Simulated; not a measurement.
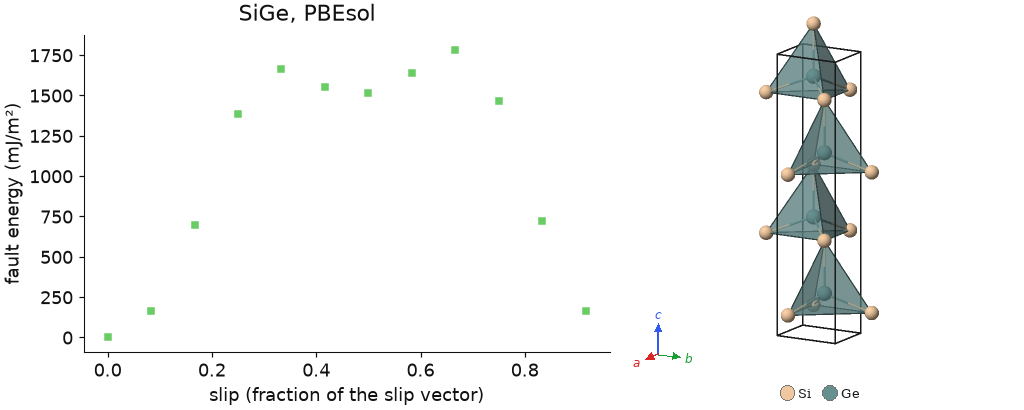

The picture above shows the fault energy against slip for SiGe, space group P6_3mc (No. 186). The cell is drawn beside the plot.

Starting cell:
```yaml
crystal:
  lattice:
    - [-1.95223, -3.38135, 0.00000]
    - [1.95223, -3.38135, 0.00000]
    - [0.00000, 0.00000, 12.90157]
  atoms:
    - { symbol: Si, position: [0.33333, 0.33333, 0.09355] }
    - { symbol: Si, position: [0.33333, 0.33333, 0.59355] }
    - { symbol: Si, position: [0.66667, 0.66667, 0.84355] }
    - { symbol: Si, position: [0.66667, 0.66667, 0.34355] }
    - { symbol: Ge, position: [0.33333, 0.33333, 0.90645] }
    - { symbol: Ge, position: [0.33333, 0.33333, 0.40645] }
    - { symbol: Ge, position: [0.66667, 0.66667, 0.65645] }
    - { symbol: Ge, position: [0.66667, 0.66667, 0.15645] }
```

Computed with an electronic-structure code: rigid slide of a crystal across a plane by tilting cell vector c, one fault a cell, unrelaxed, by plane-wave density functional theory with PAW datasets, free energies less that of the undisturbed cell; scalar-relativistic. Level: PBEsol, no spin polarisation.

- wave cutoff: 420 eV
- k mesh: 10×10×3
- occupations: Gaussian
- smearing width: 0.03 eV
- k shift: (0, 0, 0) (mesh steps)
- start: as given
- height of the cut: 0 (fraction of cell vector c)
- slip vector: (1, 1) (multiples of cell vectors a and b)

From this curve and the settings, what does the calculation give for the shear traction and gap on the k mesh at the same points?

The shear traction goes from 0.00 GPa at slip 0.0000 to −6.27 GPa at 0.9167, not monotonically, with a high of 12.22 GPa at 0.1667 and a low of −12.94 GPa at 0.8333. The gap on the k mesh is closed at 9 of the 12 points and is largest, 0.354 eV, at 0.0000.

| slip (fraction of the slip vector) | shear traction (GPa) | gap on the k mesh (eV) |
| --- | --- | --- |
| 0.0000 | 0.00 | 0.354 |
| 0.0833 | 6.09 | 0.163 |
| 0.1667 | 12.22 | 0.000 |
| 0.2500 | 10.27 | 0.000 |
| 0.3333 | −0.13 | 0.000 |
| 0.4167 | −2.20 | 0.000 |
| 0.5000 | 0.87 | 0.000 |
| 0.5833 | 3.27 | 0.000 |
| 0.6667 | −0.18 | 0.000 |
| 0.7500 | −11.22 | 0.000 |
| 0.8333 | −12.94 | 0.000 |
| 0.9167 | −6.27 | 0.235 |

Limits of the calculation: gap closes along the scan on a mesh chosen for the insulator; narrow smearing for a metal; odd k mesh can miss points on the zone edge; reference crystal is not relaxed.

Cost: 12 of the runs behind this (PBEsol single point; inputs of 8 atoms) took 14 to 40 s of wall time each (median 29 s), on 2 threads of Intel Xeon Platinum 8259CL (Skylake/Cascade Lake). Launch command: `dft run input.yaml --threads 2 --pin off --max-ram 5120MiB --backend cpu --events-out ev --progress --plain --runs-dir out`. The hosts were shared, so the times are rough. The program was a development build.
